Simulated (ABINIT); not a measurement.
# TiAl$_{3}$: geometry relaxation (part 1 of 3)

System: TiAl$_{3}$ (4 atoms in the cell).
Method: Kohn-Sham DFT of a periodic cell, r2SCAN, JTH PAW PBE v2.0, no spin polarisation (ABINIT 10.8.3).

The structure derives from a Materials Project entry.

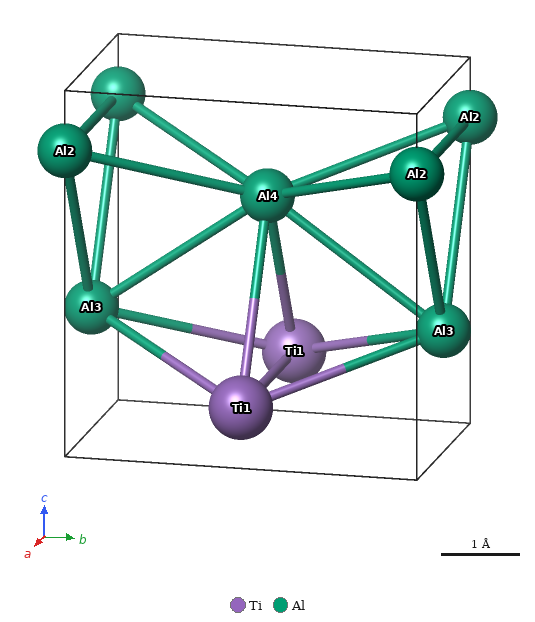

Fig. 1: The starting structure (ball-and-stick view of the cell of the calculation, seen slightly off an axis; atoms are numbered from 1 in the order of the input). An atom can appear more than once, as a periodic image. Near neighbours in the periodic cell (some may lie outside the picture): Ti has 10 Al at 2.83 to 2.85 Å and 2 Ti at 2.84 Å; Al has 10 Al at 2.81 to 2.86 Å and 2 Ti at 2.85 Å; Al has 8 Al at 2.81 to 2.86 Å and 4 Ti at 2.83 to 2.85 Å.

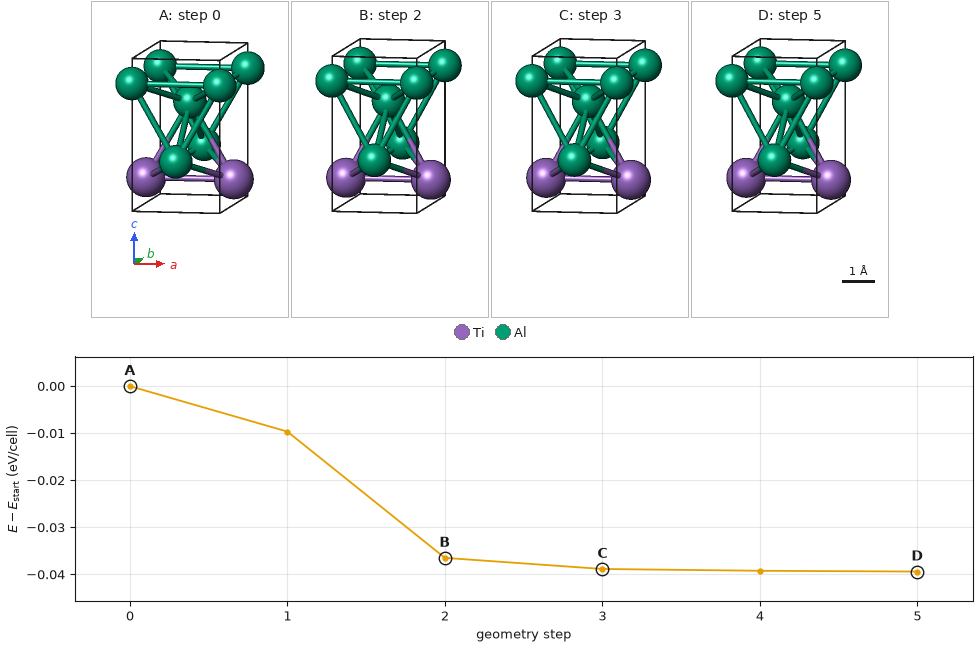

Fig. 2: Frames of the relaxation (ball-and-stick view of the cell of the calculation, seen slightly off an axis) above the curves, on which the letters mark them (steps are counted from 0).

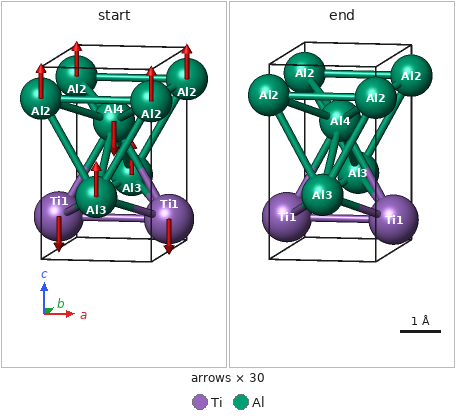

Fig. 3: Before (left) and after (right) the relaxation, at one scale (ball-and-stick view of the cell of the calculation, seen slightly off an axis). The red arrows give the displacements (without the part carried along by the change of the cell), magnified 30 times. After 5 geometry steps the energy has fallen by 39.4 meV per cell of the calculation. The largest force component goes from 0.094 to 0.0061 eV/Å. The largest moves relative to the cell, 0.031 Å, are those of Ti1 and Al3. Largest moves by element: Ti 0.031 Å, Al 0.031 Å. The drawn cell changes as follows: a 2.840 → 2.749 Å (−3.2 %), b 4.681 → 4.695 Å (+0.3 %), c 4.901 → 4.967 Å (+1.3 %); the volume changes by −1.6 %. Distances before and after: Al2–Al2 2.840 → 2.749 Å, Ti1–Ti1 2.840 → 2.749 Å, Ti1–Al2 2.845 → 2.829 Å, Al3–Al4 2.863 → 2.847 Å. The space group stays Pmm2 (No. 25). (Atoms are counted from 1 in the order of the input.)

The input and output of the run follow.

## Input file
```
pp_dirpath "./"
pseudos "Ti.GGA_PBE-JTH.xml, Al.GGA_PBE-JTH.xml"

acell 3*1.0
rprim
     5.3662118124     0.0000000000     0.0000000000
     0.0000000000     8.8463068771     0.0000000000
     0.0000000000     0.0000000000     9.2610601875
ntypat 2
znucl 22 13
natom 4
typat 1 2 2 2
xred
     0.0000000000     0.5000000000     0.1659160000
     0.0000000000     0.0000000000     0.8359000000
     0.5000000000     0.0000000000     0.3309120000
     0.5000000000     0.5000000000     0.6672710000
chkprim 0
chksymtnons 0
tolsym 1.0e-6

ecut 18.0
pawecutdg 36.0

kptopt 1
ngkpt 5 4 4
nshiftk 1
shiftk 0.0 0.0 0.0

ixc -497498
usekden 1
pawxcdev 0

nband 15
occopt 3
tsmear 0.05 eV

nstep 100
tolvrs 1.0e-7

iomode 3
prtwf 0
prtden 0
prteig 0
prtebands 0
enunit 1

ionmov 22
ntime 60
tolmxf 0.0005
optcell 2
dilatmx 1.08
ecutsm 0.5
```

Command:
```bash
mpirun --bind-to none -np 4 abinit run.abi > log 2>&1
```

## Log
```
.Version 10.8.3 of ABINIT
 Symmetries : space group Pm m 2 (# 25); Bravais oP (primitive ortho.)
================================================================================
 Values of the parameters that define the memory need of the present run
     intxc =       0    ionmov =      22      iscf =      17    lmnmax =      18
     lnmax =       6     mgfft =      40  mpssoang =       3    mqgrid =    3001
     natom =       4  nloc_mem =       2    nspden =       1   nspinor =       1
    nsppol =       1      nsym =       4    n1xccc =       1    ntypat =       2
    occopt =       3   xclevel =       2
       mpw =        2038          nfft =       38400          nkpt =          27
Pmy_natom=         1
 PAW method is used; the additional fine FFT grid is defined by:
   mgfftf=        60    nfftf =    103680
================================================================================
================================================================================

--------------------------------------------------------------------------------
------------- Echo of variables that govern the present computation ------------
--------------------------------------------------------------------------------
 -outvars: echo values of preprocessed input variables --------
            acell      1.0000000000E+00  1.0000000000E+00  1.0000000000E+00 Bohr
              amu      4.78800000E+01  2.69815390E+01
          chkprim           0
      chksymtnons           0
          dilatmx      1.08000000E+00
             ecut      1.80000000E+01 Hartree
           ecutsm      5.00000000E-01 Hartree
           enunit           1
           ionmov          22
              ixc     -497498
         kptrlatt        5    0    0      0    4    0      0    0    4
          kptrlen      2.68310591E+01
            natom           4
            nband          15
            ngfft          24      40      40
          ngfftdg          32      54      60
             nkpt          27
            nstep         100
             nsym           4
            ntime          60
           ntypat           2
           occopt           3
          optcell           2
        pawecutdg      3.60000000E+01 Hartree
         pawxcdev           0
           prtden           0
        prtebands           0
           prteig           0
          prtkden           1
            prtwf           0
            rprim      5.3662118124E+00  0.0000000000E+00  0.0000000000E+00
                       0.0000000000E+00  8.8463068771E+00  0.0000000000E+00
                       0.0000000000E+00  0.0000000000E+00  9.2610601875E+00
          spgroup          25
           tolmxf      5.00000000E-04
           tolsym      1.00000000E-06
           tolvrs      1.00000000E-07
           tsmear      1.83746611E-03 Hartree
            typat      1  2  2  2
          usekden           1
           useylm           1
           xangst      0.0000000000E+00  2.3406319984E+00  8.1311150912E-01
                       0.0000000000E+00  0.0000000000E+00  4.0965302350E+00
                       1.4198384990E+00  0.0000000000E+00  1.6217143356E+00
                       1.4198384990E+00  2.3406319984E+00  3.2701230129E+00
            xcart      0.0000000000E+00  4.4231534385E+00  1.5365580621E+00
                       0.0000000000E+00  0.0000000000E+00  7.7413202107E+00
                       2.6831059062E+00  0.0000000000E+00  3.0645959488E+00
                       2.6831059062E+00  4.4231534385E+00  6.1796368924E+00
             xred      0.0000000000E+00  5.0000000000E-01  1.6591600000E-01
                       0.0000000000E+00  0.0000000000E+00  8.3590000000E-01
                       5.0000000000E-01  0.0000000000E+00  3.3091200000E-01
                       5.0000000000E-01  5.0000000000E-01  6.6727100000E-01
            znucl       22.00000   13.00000

================================================================================

 chkinp: Checking input parameters for consistency.

================================================================================
== DATASET  1 ==================================================================

--- !DatasetInfo
iteration_state: {dtset: 1, }
dimensions: {natom: 4, nkpt: 27, mband: 15, nsppol: 1, nspinor: 1, nspden: 1, mpw: 2038, }
cutoff_energies: {ecut:  18.0, pawecutdg:  36.0, }
electrons: {nelect:   2.10000000E+01, charge:   0.00000000E+00, occopt:   3.00000000E+00, tsmear:   1.83746611E-03, }
meta: {optdriver: 0, ionmov: 22, optcell: 2, iscf: 17, paral_kgb: 0, }
...

 Real(R)+Recip(G) space primitive vectors, cartesian coordinates (Bohr,Bohr^-1):
 R(1)=  5.3662118  0.0000000  0.0000000  G(1)=  0.1863512  0.0000000  0.0000000
 R(2)=  0.0000000  8.8463069  0.0000000  G(2)=  0.0000000  0.1130415  0.0000000
 R(3)=  0.0000000  0.0000000  9.2610602  G(3)=  0.0000000  0.0000000  0.1079790
 Unit cell volume ucvol=  4.3963324E+02 bohr^3
 Angles (23,13,12)=  9.00000000E+01  9.00000000E+01  9.00000000E+01 degrees

 Coarse grid specifications (used for wave-functions):

 getcut: wavevector=  0.0000  0.0000  0.0000  ngfft=  24  40  40
         ecut(hartree)=     20.995   => boxcut(ratio)=   2.09399

 Fine grid specifications (used for densities):

 getcut: wavevector=  0.0000  0.0000  0.0000  ngfft=  32  54  60
         ecut(hartree)=     41.990   => boxcut(ratio)=   2.04429

--- Pseudopotential description ------------------------------------------------
- pspini: atom type   1  psp file is ./Ti.GGA_PBE-JTH.xml
 Pseudopotential format is: paw10
 basis_size (lnmax)=  6 (lmn_size= 18), orbitals=   0   0   1   1   2   2
 Spheres core radius: rc_sph= 2.30802695
 Shapefunction is BESSEL type: shapef(r,l)=aa(1,l)*jl(q(1,l)*r)+aa(2,l)*jl(q(2,l)*r)
 Radius for shape functions =  2.01037111
 Compensation charge density is not taken into account in XC energy/potential

- pspini: atom type   2  psp file is ./Al.GGA_PBE-JTH.xml
 Pseudopotential format is: paw10
 basis_size (lnmax)=  4 (lmn_size=  8), orbitals=   0   0   1   1
 Spheres core radius: rc_sph= 1.90363307
 Shapefunction is SIN type: shapef(r)=[sin(pi*r/rshp)/(pi*r/rshp)]**2
 Radius for shape functions =  1.60786206
 Compensation charge density is not taken into account in XC energy/potential

   3.05322371E+02                                ecore*ucvol(ha*bohr**3)
--------------------------------------------------------------------------------

================================================================================

=== [ionmov=22] Limited-memory Broyden-Fletcher-Goldfarb-Shanno method
================================================================================

--- Iteration: ( 1/60) Internal Cycle: (1/1)
--------------------------------------------------------------------------------

---SELF-CONSISTENT-FIELD CONVERGENCE--------------------------------------------

--- !BeginCycle
iteration_state: {dtset: 1, itime: 1, icycle: 1, }
solver: {iscf: 17, nstep: 100, nline: 4, wfoptalg: 10, }
tolerances: {tolvrs: 1.00E-07, }
...

     iter   Etot(hartree)      deltaE(h)  residm     nres2
 ETOT  1  -56.198696641217    -5.620E+01 5.827E+00 1.381E+01
 ETOT  2  -56.522097705539    -3.234E-01 8.568E-02 1.308E+01
 ETOT  3  -56.492809659102     2.929E-02 5.272E-02 1.791E+00
 ETOT  4  -56.493351060689    -5.414E-04 1.378E-02 2.733E-01
 ETOT  5  -56.492887250456     4.638E-04 8.064E-03 1.102E-02
 ETOT  6  -56.492909909345    -2.266E-05 1.499E-03 2.358E-03
 ETOT  7  -56.492908290627     1.619E-06 2.772E-03 6.883E-04
 ETOT  8  -56.492907062199     1.228E-06 3.785E-04 1.043E-05
 ETOT  9  -56.492907147067    -8.487E-08 3.515E-04 4.570E-06
 ETOT 10  -56.492907136037     1.103E-08 5.219E-03 7.392E-08

 At SCF step   10       nres2   =  7.39E-08 < tolvrs=  1.00E-07 =>converged.

Result for kinetic energy density :

--------------------------------------------------------------------------------
 Total kinetic energy density [Ha/Bohr^3]
)     Maximum=    1.2111E+00  at reduced coord.    0.0000    0.5000    0.1667
)     Minimum=    5.4931E-03  at reduced coord.    0.5000    0.2593    0.9833
   Integrated=    1.0285E+01
--------------------------------------------------------------------------------

 Cartesian components of stress tensor (hartree/bohr^3)
  sigma(1 1)=  1.57985976E-04  sigma(3 2)=  0.00000000E+00
  sigma(2 2)=  5.79526838E-05  sigma(3 1)=  0.00000000E+00
  sigma(3 3)= -3.90441603E-05  sigma(2 1)=  0.00000000E+00

--- !ResultsGS
iteration_state: {dtset: 1, itime: 1, icycle: 1, }
comment   : Summary of ground state results
lattice_vectors:
- [  5.3662118,   0.0000000,   0.0000000, ]
- [  0.0000000,   8.8463069,   0.0000000, ]
- [  0.0000000,   0.0000000,   9.2610602, ]
lattice_lengths: [   5.36621,    8.84631,    9.26106, ]
lattice_angles: [ 90.000,  90.000,  90.000, ] # degrees, (23, 13, 12)
lattice_volume:   4.3963324E+02
convergence: {deltae:  1.103E-08, res2:  7.392E-08, residm:  5.219E-03, diffor: null, }
etotal    :  -5.64929071E+01
entropy   :   0.00000000E+00
fermie    :   3.16041937E-01
cartesian_stress_tensor: # hartree/bohr^3
- [  1.57985976E-04,   0.00000000E+00,   0.00000000E+00, ]
- [  0.00000000E+00,   5.79526838E-05,   0.00000000E+00, ]
- [  0.00000000E+00,   0.00000000E+00,  -3.90441603E-05, ]
pressure_GPa:  -1.7348E+00
xred      :
- [  0.0000E+00,   5.0000E-01,   1.6592E-01, Ti]
- [  0.0000E+00,   0.0000E+00,   8.3590E-01, Al]
- [  5.0000E-01,   0.0000E+00,   3.3091E-01, Al]
- [  5.0000E-01,   5.0000E-01,   6.6727E-01, Al]
cartesian_forces: # hartree/bohr
- [ -0.00000000E+00,  -0.00000000E+00,  -1.83249295E-03, ]
- [ -0.00000000E+00,  -0.00000000E+00,   1.35820496E-04, ]
- [ -0.00000000E+00,  -0.00000000E+00,   1.52355732E-03, ]
- [ -0.00000000E+00,  -0.00000000E+00,   1.73115138E-04, ]
force_length_stats: {min:   1.35820496E-04, max:   1.83249295E-03, mean:   9.16246475E-04, }
...

 Integrated electronic density in atomic spheres:
 ------------------------------------------------
 Atom  Sphere_radius  Integrated_density
    1        2.30803         10.15661291
    2        1.90363          0.73289624
    3        1.90363          0.74738615
    4        1.90363          0.74267743

---OUTPUT-----------------------------------------------------------------------

 Cartesian coordinates (xcart) [bohr]
  0.00000000000000E+00  4.42315343855000E+00  1.53655806206925E+00
  0.00000000000000E+00  0.00000000000000E+00  7.74132021073125E+00
  2.68310590620000E+00  0.00000000000000E+00  3.06459594876600E+00
  2.68310590620000E+00  4.42315343855000E+00  6.17963689237331E+00
 Reduced coordinates (xred)
  0.00000000000000E+00  5.00000000000000E-01  1.65916000000000E-01
  0.00000000000000E+00  0.00000000000000E+00  8.35900000000000E-01
  5.00000000000000E-01  0.00000000000000E+00  3.30912000000000E-01
  5.00000000000000E-01  5.00000000000000E-01  6.67271000000000E-01
 Cartesian forces (fcart) [Ha/bohr]; max,rms= 1.83249E-03 6.90873E-04 (free atoms)
 -0.00000000000000E+00 -0.00000000000000E+00 -1.83249294923578E-03
 -0.00000000000000E+00 -0.00000000000000E+00  1.35820495745619E-04
 -0.00000000000000E+00 -0.00000000000000E+00  1.52355731596833E-03
 -0.00000000000000E+00 -0.00000000000000E+00  1.73115137521828E-04
 Gradient of E wrt nuclear positions in reduced coordinates (gred)
  0.00000000000000E+00  0.00000000000000E+00  1.69708274960419E-02
 -0.00000000000000E+00 -0.00000000000000E+00 -1.25784178579627E-03
 -0.00000000000000E+00 -0.00000000000000E+00 -1.41097560022887E-02
 -0.00000000000000E+00 -0.00000000000000E+00 -1.60322970795699E-03
 Scale of Primitive Cell (acell) [bohr]
  1.00000000000000E+00  1.00000000000000E+00  1.00000000000000E+00
 Real space primitive translations (rprimd) [bohr]
  5.36621181240000E+00  0.00000000000000E+00  0.00000000000000E+00
  0.00000000000000E+00  8.84630687710000E+00  0.00000000000000E+00
  0.00000000000000E+00  0.00000000000000E+00  9.26106018750000E+00
 Unitary Cell Volume (ucvol) [Bohr^3]=  4.39633237146376E+02
 Angles (23,13,12)= [degrees]
  9.00000000000000E+01  9.00000000000000E+01  9.00000000000000E+01
 Lengths [Bohr]
  5.36621181240000E+00  8.84630687710000E+00  9.26106018750000E+00
 Stress tensor in cartesian coordinates (strten) [Ha/bohr^3]
  1.57985976055599E-04  0.00000000000000E+00  0.00000000000000E+00
  0.00000000000000E+00  5.79526838236464E-05  0.00000000000000E+00
  0.00000000000000E+00  0.00000000000000E+00 -3.90441602914706E-05
 Total energy (etotal) [Ha]= -5.64929071360374E+01

--- Iteration: ( 2/60) Internal Cycle: (1/1)
--------------------------------------------------------------------------------

---SELF-CONSISTENT-FIELD CONVERGENCE--------------------------------------------

--- !BeginCycle
iteration_state: {dtset: 1, itime: 2, icycle: 1, }
solver: {iscf: 17, nstep: 100, nline: 4, wfoptalg: 10, }
tolerances: {tolvrs: 1.00E-07, }
...
```

Cost: the r2SCAN cell relaxation behind this (4 atoms in its input) needed 3.6 min of wall time on 4 MPI ranks of Arm Neoverse N1. The host was shared with other jobs, which can slow a run.
